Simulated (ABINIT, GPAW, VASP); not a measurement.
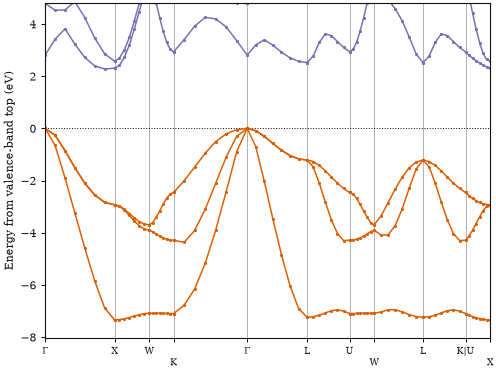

Band structure. Energies are counted from the top of the valence band.

Which system does the plot belong to?
A. zincblende GaP, space group F-43m (No. 216), 2 atoms in the primitive cell (cubic a = 5.451 Å); HSE06
B. SrC2, space group I4/mmm (No. 139), 3 atoms in the primitive cell (a = 4.114 Å, c = 6.766 Å (tetragonal axes)); LDA
C. rocksalt KCl, space group Fm-3m (No. 225), 2 atoms in the primitive cell (cubic a = 6.293 Å); PBE
D. rocksalt SnS, space group Fm-3m, 2 atoms in the primitive cell (cubic a = 5.800 Å); r2SCAN

Answer. A. The bands leave a gap. The gap along this path is 2.28 eV and indirect, from the valence-band top at Γ to the conduction-band bottom between Γ and X; the smallest direct gap is 2.81 eV, at Γ. At X the lowest conduction band lies only 0.03 eV higher. Three bands meet at the valence-band top at Γ: it is triply degenerate (spin aside). The direct gaps are 5.24 eV at X, 5.39 eV at U and 5.39 eV at K. A face-centred cubic lattice: the path Γ–X–W–K–Γ–L–U–W–L–K|U–X runs through the special points of its Brillouin zone.

Method: HSE06, VASP PAW PBE potentials, release 64 (Ga_d, P), no spin polarisation, no spin-orbit coupling, 6×6×6 k mesh, 520 eV cutoff, Gaussian smearing of 0.02 eV (VASP).

The PAW data sets were made with another functional. The k mesh is thin for exact exchange. The cell was derived from a database entry in an earlier step, so it needn't be the measured one.

Wall time of the runs: LDA band structure in GPAW (3 atoms), 98 s on one thread. They ran on various AMD EPYC, Arm Neoverse and Intel Xeon processors. The hosts were shared with other jobs, which can slow a run.
